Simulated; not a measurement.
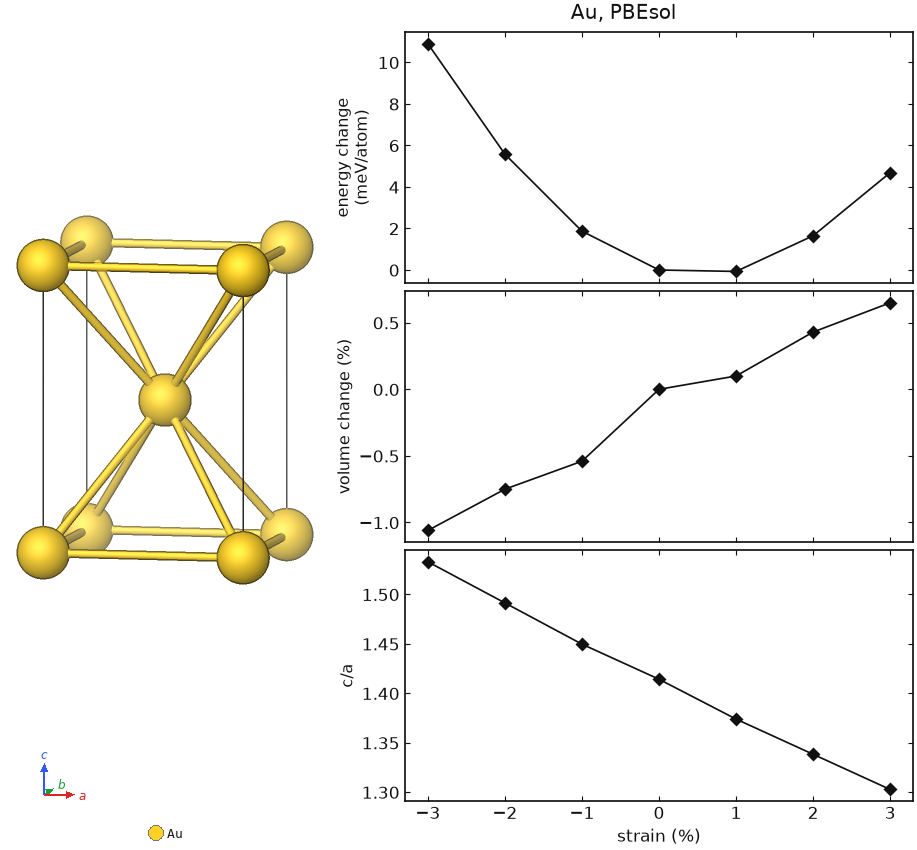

**Figure.** Energy change, volume change and c/a against strain for Au, space group Fm-3m (No. 225). The cell is drawn beside the plot.

The energy change is 10.90 meV/atom at strain −3 % and 4.69 meV/atom at 3 %; the lowest computed point is at strain 1 % (−0.07 meV/atom), in a single well. The volume change rises from −1.06 % at strain −3 % to 0.65 % at 3 %. The c/a falls from 1.5330 at strain −3 % to 1.3027 at 3 %. The solid is metallic at every point.

How it was computed, with an electronic-structure code: energy, stress and cell of a relaxed crystal along a series of strains, atoms and what the cell freedom names relaxed within the symmetry; plane waves with PAW datasets, Γ-centred k mesh; energies extrapolated to zero smearing. Level: PBEsol, no spin polarisation.

wave cutoff 420 eV; k mesh 18×18×14; occupations Gaussian; smearing width 0.1 eV; strain kind biaxial in the ab plane; cell freedom length and tilt of c free.

Cell as given: a = 2.888 Å, b = 2.888 Å, c = 4.084 Å, α = 90.00°, β = 90.00°, γ = 90.00°; 2 atoms.

Note: given cell holds a small stress on this mesh.

Wall times with 2 atoms in the input: PBEsol single point, 15 s; PBEsol cell relaxation (6 runs), 67 to 96 s each. They ran on one thread of Arm Neoverse V2. This isn't a like-for-like benchmark. The hosts were shared with other jobs. The program was a development build.
